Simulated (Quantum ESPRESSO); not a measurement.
**Single-point calculation of C (part 2 of 2)**

The same run, continued: C (Fd-3m, 2 atoms in the cell); Kohn-Sham DFT of a periodic cell, PBEsol, PseudoDojo 0.4.1 SR PBEsol standard, no spin polarisation (Quantum ESPRESSO 7.5); cutoff 1115.67 eV, 13×13×13 k-mesh, fermi-dirac of 0.05 eV. The structure derives from an entry of the Crystallography Open Database. The volume is scaled by 0.96.

Output, continued:
```
          k =-0.0544-0.1632 0.1632 (   922 PWs)   bands (ev):

    -6.9341   9.7829  11.5842  13.3121  20.9548  22.0807  22.3515  28.7140
    34.9080

          k = 0.0000-0.1088 0.1088 (   921 PWs)   bands (ev):

    -7.5495  12.0588  12.4906  13.8234  20.2488  21.0239  21.3857  28.5901
    34.2905

          k = 0.2176-0.0000 0.0000 (   929 PWs)   bands (ev):

    -7.1013  11.6647  11.6647  12.1714  19.1850  22.9977  22.9977  27.6438
    34.6290

          k = 0.2720 0.0544-0.0544 (   919 PWs)   bands (ev):

    -6.4881   9.7546  10.9108  11.7357  19.4022  24.0934  24.1095  26.8074
    34.6185

          k = 0.3264 0.1088-0.1088 (   926 PWs)   bands (ev):

    -5.5493   7.2987  10.3537  11.0498  20.1742  24.8613  24.8635  26.4666
    35.3652

          k = 0.3807 0.1632-0.1632 (   911 PWs)   bands (ev):

    -4.3021   4.7963  10.0472  10.2447  20.8657  25.1174  25.3080  27.0182
    35.6546

          k = 0.4351 0.2176-0.2176 (   914 PWs)   bands (ev):

    -2.7996   2.4582   9.5140  10.0097  21.2882  24.9640  25.5303  28.3164
    35.0239

          k =-0.2176-0.4351 0.4351 (   922 PWs)   bands (ev):

    -1.4508   0.7692   8.9580  10.2371  21.6541  24.5856  25.5846  29.6464
    34.3137

          k =-0.1632-0.3807 0.3807 (   924 PWs)   bands (ev):

    -2.2823   1.7838   8.6318  10.7066  22.1094  24.0824  25.4848  29.9570
    34.2569

          k =-0.1088-0.3264 0.3264 (   919 PWs)   bands (ev):

    -3.8284   4.0243   8.5686  11.3728  22.6223  23.4280  25.1725  29.1860
    34.9063

          k =-0.0544-0.2720 0.2720 (   922 PWs)   bands (ev):

    -5.1686   6.5040   8.7967  12.1527  22.5613  22.9957  24.4684  28.4839
    34.5914

          k = 0.0000-0.2176 0.2176 (   929 PWs)   bands (ev):

    -6.2119   8.7750   9.5519  12.8899  21.6024  22.9473  23.3207  28.4281
    34.5913

          k = 0.3264-0.0000 0.0000 (   914 PWs)   bands (ev):

    -5.9885  10.1158  10.1158  10.1317  18.7017  25.1943  25.4532  25.4532
    34.7619

          k = 0.3807 0.0544-0.0544 (   916 PWs)   bands (ev):

    -5.1628   8.1228   9.5171   9.7318  18.9591  24.1997  26.4863  26.4943
    35.4299

          k = 0.4351 0.1088-0.1088 (   914 PWs)   bands (ev):

    -4.0253   5.9115   8.8632   9.1774  19.7085  24.2296  26.9874  27.1266
    36.2218

          k = 0.4895 0.1632-0.1632 (   915 PWs)   bands (ev):

    -2.6132   3.6901   7.9273   9.1207  20.2599  25.5187  26.9539  27.4379
    35.4240

          k =-0.1632-0.4895 0.4895 (   922 PWs)   bands (ev):

    -1.1159   1.7727   7.1413   9.3476  20.6647  26.5381  27.5268  27.6120
    33.8716

          k =-0.1088-0.4351 0.4351 (   923 PWs)   bands (ev):

    -1.1419   1.8329   6.6006   9.8375  21.1729  25.8589  27.4789  29.5291
    32.4435

          k =-0.0544-0.3807 0.3807 (   916 PWs)   bands (ev):

    -2.6339   3.8088   6.3658  10.5433  21.8344  24.9263  27.1769  29.1821
    33.2361

          k = 0.0000-0.3264 0.3264 (   917 PWs)   bands (ev):

    -4.0367   5.8153   6.7459  11.3729  22.5354  23.7521  26.1087  28.4185
    34.7336

          k = 0.4351-0.0000 0.0000 (   918 PWs)   bands (ev):

    -4.4515   7.6822   8.8621   8.8621  18.3472  22.6102  27.8757  27.8757
    35.8250

          k = 0.4895 0.0544-0.0544 (   920 PWs)   bands (ev):

    -3.4274   6.1679   8.0464   8.4631  18.7032  21.9514  28.7343  28.7892
    36.4947

          k = 0.5439 0.1088-0.1088 (   920 PWs)   bands (ev):

    -2.1193   4.5024   6.7840   8.3520  19.3828  22.6280  28.9420  29.2568
    36.2556

          k =-0.1088-0.5439 0.5439 (   924 PWs)   bands (ev):

    -0.6333   2.8356   5.5994   8.5352  19.8176  24.6545  28.5709  29.4262
    34.4887

          k =-0.0544-0.4895 0.4895 (   921 PWs)   bands (ev):

     0.0533   2.1850   4.7734   8.9972  20.3081  27.2609  27.7304  29.4461
    32.2818

          k = 0.0000-0.4351 0.4351 (   915 PWs)   bands (ev):

    -1.2196   3.4935   4.6488   9.6955  20.9963  26.4743  28.9321  29.3316
    31.1230

          k = 0.5439-0.0000 0.0000 (   922 PWs)   bands (ev):

    -2.5182   5.0115   7.9942   7.9942  18.2576  20.6191  29.9925  29.9925
    36.8806

          k = 0.5983 0.0544-0.0544 (   931 PWs)   bands (ev):

    -1.3211   3.6704   7.1840   7.8119  18.7333  20.3823  30.5158  30.6268
    37.1575

          k =-0.0544-0.5983 0.5983 (   926 PWs)   bands (ev):

     0.0944   2.4700   5.7453   7.9289  19.2295  21.8093  30.2553  30.7812
    35.7703

          k = 0.0000-0.5439 0.5439 (   929 PWs)   bands (ev):

     1.0159   1.9118   4.4469   8.3356  19.6567  24.3762  29.2837  30.5043
    33.7266

          k = 0.6527-0.0000 0.0000 (   934 PWs)   bands (ev):

    -0.2364   2.3148   7.5520   7.5520  18.5389  19.2909  31.3376  31.3376
    37.6820

          k = 0.0000-0.6527 0.6527 (   932 PWs)   bands (ev):

     1.0615   1.1124   6.9218   7.5921  18.9405  19.6624  31.2421  31.3911
    37.2686

          k = 0.2176 0.1088 0.0000 (   917 PWs)   bands (ev):

    -6.8781  10.3944  10.9719  12.9219  20.0759  22.8898  22.9497  28.0253
    34.8544

          k = 0.2720 0.1632-0.0544 (   921 PWs)   bands (ev):

    -6.0457   8.1168  10.1273  12.3155  20.8635  23.5024  24.0385  27.7287
    34.8992

          k = 0.3264 0.2176-0.1088 (   918 PWs)   bands (ev):

    -4.8967   5.5559   9.6838  11.5640  21.6818  23.6523  24.8091  28.0320
    35.4101

          k = 0.3807 0.2720-0.1632 (   918 PWs)   bands (ev):

    -3.4648   3.1047   9.4844  10.8853  22.1767  23.5281  25.2222  28.9429
    35.0551

          k =-0.2720-0.3807 0.4895 (   920 PWs)   bands (ev):

    -1.9270   1.0383   9.4624  10.4471  22.3702  23.3894  25.3937  29.8191
    34.6257

          k = 0.3264 0.1088 0.0000 (   921 PWs)   bands (ev):

    -5.7685   8.7369   9.4734  11.1788  19.6334  24.8606  25.4296  25.8163
    35.0134

          k = 0.3807 0.1632-0.0544 (   919 PWs)   bands (ev):

    -4.7298   6.6344   8.7383  10.4809  20.4630  24.9161  25.7754  26.5053
    35.7851

          k = 0.4351 0.2176-0.1088 (   922 PWs)   bands (ev):

    -3.3973   4.2887   8.3818   9.7715  21.1790  24.8709  26.5017  27.1995
    35.3422

          k =-0.2176-0.4351 0.5439 (   921 PWs)   bands (ev):

    -1.8658   2.1315   8.0686   9.4188  21.5931  24.6976  27.2556  28.2329
    34.0513

          k =-0.1632-0.3807 0.4895 (   921 PWs)   bands (ev):

    -1.0627   1.1754   7.7163   9.5856  21.9768  24.3408  27.2798  29.5593
    32.9496

          k =-0.1088-0.3264 0.4351 (   923 PWs)   bands (ev):

    -2.3909   2.8424   7.4921  10.1243  22.4638  23.8096  27.0343  29.0225
    33.6401

          k =-0.0544-0.2720 0.3807 (   919 PWs)   bands (ev):

    -3.8759   5.1141   7.5262  10.8806  22.7293  23.2785  26.5189  27.7772
    34.9265

          k = 0.0000-0.2176 0.3264 (   922 PWs)   bands (ev):

    -5.1129   7.2357   8.1221  11.6927  21.7602  23.5825  25.4440  27.3125
    34.9753

          k = 0.4351 0.1088 0.0000 (   923 PWs)   bands (ev):

    -4.2376   7.0430   8.2586   9.2156  19.2915  23.3185  27.0446  27.8978
    36.0930

          k = 0.4895 0.1632-0.0544 (   924 PWs)   bands (ev):

    -3.0133   5.2893   7.4148   8.5859  20.1534  23.4806  27.1566  28.8218
    36.2068

          k =-0.1632-0.4895 0.5983 (   927 PWs)   bands (ev):

    -1.5507   3.3331   6.6213   8.3809  20.7240  24.9567  26.9987  29.1731
    34.6950

          k =-0.1088-0.4351 0.5439 (   921 PWs)   bands (ev):

    -0.2809   1.8685   5.9125   8.6357  21.1541  26.1774  27.5874  29.0427
    32.8144

          k =-0.0544-0.3807 0.4895 (   922 PWs)   bands (ev):

    -1.0911   2.8555   5.4675   9.2145  21.7193  25.5331  28.4731  29.1891
    31.8212

          k = 0.0000-0.3264 0.4351 (   914 PWs)   bands (ev):

    -2.5741   4.5930   5.6501  10.0123  22.4382  24.3006  27.9282  28.2560
    33.3942

          k = 0.5439 0.1088 0.0000 (   922 PWs)   bands (ev):

    -2.3165   4.9194   7.4292   7.7925  19.1968  21.4268  29.0833  29.9929
    37.0145

          k =-0.1088-0.5439 0.6527 (   923 PWs)   bands (ev):

    -0.9491   3.6080   6.1630   7.5832  20.0189  22.2305  28.9927  30.4220
    35.9876

          k =-0.0544-0.4895 0.5983 (   927 PWs)   bands (ev):

     0.4593   2.4119   4.8426   7.8414  20.4604  24.4799  28.5312  30.0252
    34.1609

          k = 0.0000-0.4351 0.5439 (   921 PWs)   bands (ev):

     0.2641   2.6458   4.2357   8.4100  20.9950  26.9466  27.6642  29.2667
    32.4324

          k =-0.0544-0.5983 0.7071 (   933 PWs)   bands (ev):

    -0.0616   2.4216   7.0377   7.1292  19.4562  20.1661  30.6607  31.0991
    37.3972

          k = 0.0000-0.5439 0.6527 (   929 PWs)   bands (ev):

     1.2508   1.4595   5.7351   7.3091  20.0054  21.7782  30.1796  30.6104
    35.8986

          k = 0.4351 0.2176 0.0000 (   918 PWs)   bands (ev):

    -3.6030   5.8485   6.9672   9.7114  21.5615  24.2981  25.9626  27.9855
    35.5863

          k =-0.2176-0.4351 0.6527 (   921 PWs)   bands (ev):

    -2.2090   4.0135   6.4632   8.8927  22.5359  24.1033  26.5883  28.9582
    34.1345

          k =-0.1632-0.3807 0.5983 (   923 PWs)   bands (ev):

    -0.7360   2.1515   6.4345   8.3530  22.7422  24.2617  27.9422  29.1116
    32.5747

          k =-0.1632-0.4895 0.7071 (   919 PWs)   bands (ev):

    -1.7259   4.4542   6.2100   7.6467  21.5087  23.3503  26.9942  29.9377
    35.3255

          k =-0.1088-0.4351 0.6527 (   918 PWs)   bands (ev):

    -0.2693   3.0950   5.4937   7.1083  22.3835  24.5836  26.8033  29.6938
    34.1601

          k =-0.0544-0.3807 0.5983 (   917 PWs)   bands (ev):

     0.4418   2.4133   4.9702   7.2929  22.7805  25.4910  27.7106  28.2224
    33.3824

          k = 0.0000-0.3264 0.5439 (   925 PWs)   bands (ev):

    -0.8050   3.5763   4.9965   7.9661  23.2833  24.4260  27.0016  29.4186
    33.0300

          k =-0.0544-0.4895 0.7071 (   920 PWs)   bands (ev):

     0.4255   2.6286   5.9426   6.3248  21.7408  22.3420  28.7176  30.1001
    35.8961

          k = 0.0000-0.4351 0.6527 (   928 PWs)   bands (ev):

     1.4016   2.0307   4.8553   6.5245  22.3317  24.5113  28.0557  28.6617
    35.0149

          k =-0.0544-0.3807 0.7071 (   919 PWs)   bands (ev):

     1.0586   2.5540   4.9897   6.0094  24.3484  24.5606  26.7515  27.9932
    34.9814

     the Fermi energy is    16.3001 ev

!    total energy              =     -24.01564414 Ry
     estimated scf accuracy    <          1.4E-10 Ry
     smearing contrib. (-TS)   =       0.00000000 Ry
     internal energy E=F+TS    =     -24.01564414 Ry

     The total energy is F=E-TS. E is the sum of the following terms:
     one-electron contribution =       8.74348751 Ry
     hartree contribution      =       1.85469270 Ry
     xc contribution           =      -8.68875410 Ry
     ewald contribution        =     -25.92507024 Ry

     convergence has been achieved in   9 iterations

     Forces acting on atoms (cartesian axes, Ry/au):

     atom    1 type  1   force =    -0.00000000    0.00000000    0.00000000
     atom    2 type  1   force =     0.00000000   -0.00000000   -0.00000000

     Total force =     0.000000     Total SCF correction =     0.000000

     Computing stress (Cartesian axis) and pressure

          total   stress  (Ry/bohr**3)                   (kbar)     P=      159.16
   0.00108198   0.00000000   0.00000000          159.16        0.00        0.00
  -0.00000000   0.00108198  -0.00000000           -0.00      159.16       -0.00
  -0.00000000  -0.00000000   0.00108198           -0.00       -0.00      159.16

=------------------------------------------------------------------------------=
   JOB DONE.
=------------------------------------------------------------------------------=
```

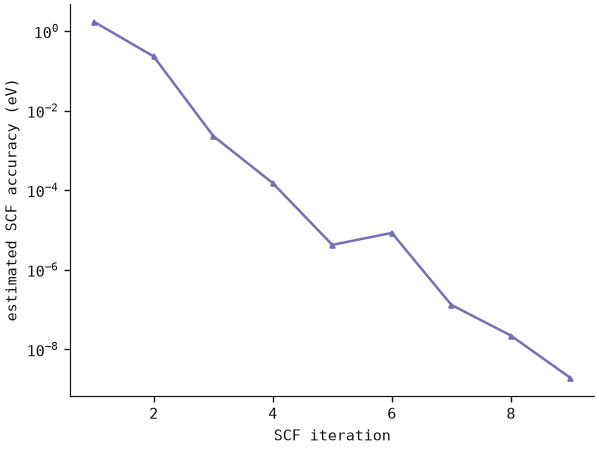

Convergence of the self-consistent field: estimated SCF accuracy against the iteration. The field takes 9 iterations in all.

The run was set up as follows.

Input file:
```
&CONTROL
  calculation = 'scf'
  prefix = 'pwscf'
  outdir = './tmp'
  pseudo_dir = './pseudo'
  tprnfor = .true.
  tstress = .true.
  disk_io = 'nowf'
/
&SYSTEM
  ibrav = 0
  nat = 2
  ntyp = 1
  ecutwfc = 82
  nbnd = 9
  occupations = 'smearing'
  smearing = 'fd'
  degauss = 0.00367493
/
&ELECTRONS
  conv_thr = 4d-10
  electron_maxstep = 120
  mixing_beta = 0.5
/
ATOMIC_SPECIES
C     12.0110 C.upf
CELL_PARAMETERS angstrom
   0.0000000000    1.7592674508    1.7592674508
   1.7592674508    0.0000000000    1.7592674508
   1.7592674508    1.7592674508    0.0000000000
ATOMIC_POSITIONS crystal
C      0.7500000000    0.7500000000    0.7500000000
C      0.5000000000    0.5000000000    0.5000000000
K_POINTS automatic
13 13 13 0 0 0
```

Run as:
```bash
OMP_NUM_THREADS=1 pw.x -in pw.in > pw.out
```

Results in brief:

```json
{"quantity": "outcome", "value": "converged"}
{"quantity": "space group (tolerance 0.01 Å)", "value": "Fd-3m (227)"}
{"quantity": "electrons treated", "value": "8"}
{"quantity": "free energy", "value": "−326.7495 eV"}
{"quantity": "Fermi energy", "value": "16.300 eV"}
{"quantity": "gap on the k-point mesh", "value": "4.15 eV"}
{"quantity": "pressure", "value": "15.92 GPa"}
{"quantity": "largest force (length of the vector)", "value": "under 0.001 eV/Å"}
{"quantity": "hardware", "value": "1 thread of Intel Xeon (Sapphire Rapids), 16 GiB of memory available, shared host"}
{"quantity": "wall time", "value": "6.8 s"}
{"quantity": "peak memory", "value": "0.09 GiB"}
```

Remarks:

The cell is under a pressure of 15.9 GPa at this level, so it is not at its equilibrium volume.
